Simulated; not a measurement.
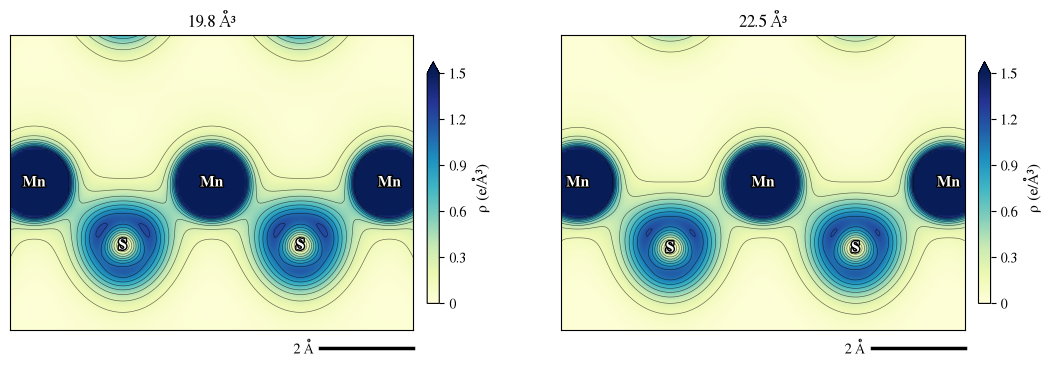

MnS. The valence charge density (pseudo) of cells scaled evenly to different volumes (given per atom above each panel), on the (11̄0) plane of each (indices in the axes of the cell below), at one length scale and on one colour scale.

Spin-polarised.

All numbers below come from DFT PBE, scalar-relativistic, plane waves, PAW.

The density is the valence pseudo-density of a PAW calculation; it isn't the true density close to the nuclei.

The largest cell:

```
CELL_PARAMETERS angstrom
0.00000 2.82224 2.82224
2.82224 0.00000 2.82224
2.82224 2.82224 0.00000
ATOMIC_POSITIONS crystal
Mn 0.00000 0.00000 0.00000
S 0.75000 0.75000 0.75000
```

| volume (Å³/atom) | Mn–S contact in the plane (Å) | ρ at its midpoint (e/Å³) | pressure (GPa) | largest moment (μB) | 
| --- | --- | --- | --- | --- |
| 19.78 | 2.342 | 0.522 | 4.9 | 3.81 | 
| 20.46 | 2.368 | ? | ? | ? | 
| 22.48 | 2.444 | 0.438 | 0.0 | 4.21 | 

Question: What values belong in the row with question marks?

Answer: Over the known rows ln ρ falls by 1.72 per Å of Mn–S distance (the line through the two), which gives 0.499 e/Å³ at 2.368 Å; the calculation gives 0.498 e/Å³. For the pressure, a straight line in volume between the neighbouring rows gives 3.7 GPa; the calculation gives 3.8. For the largest moment, a straight line in volume between the neighbouring rows gives 3.91 μB; the calculation gives 3.95.

Wall time of the runs with 2 atoms in the input: PBE single point (2 runs), 23 to 24 s each on one thread of Arm Neoverse V1; PBE cell relaxation, 78 s on one thread of Arm Neoverse V2. Launch command: `dft run input.yaml --threads 1 --pin off --max-ram 2560MiB --backend cpu --events-out ev --progress --plain --runs-dir out`. The times give a sense of scale, and aren't a controlled comparison. The hosts were shared, so the times are rough. The program was a development build.
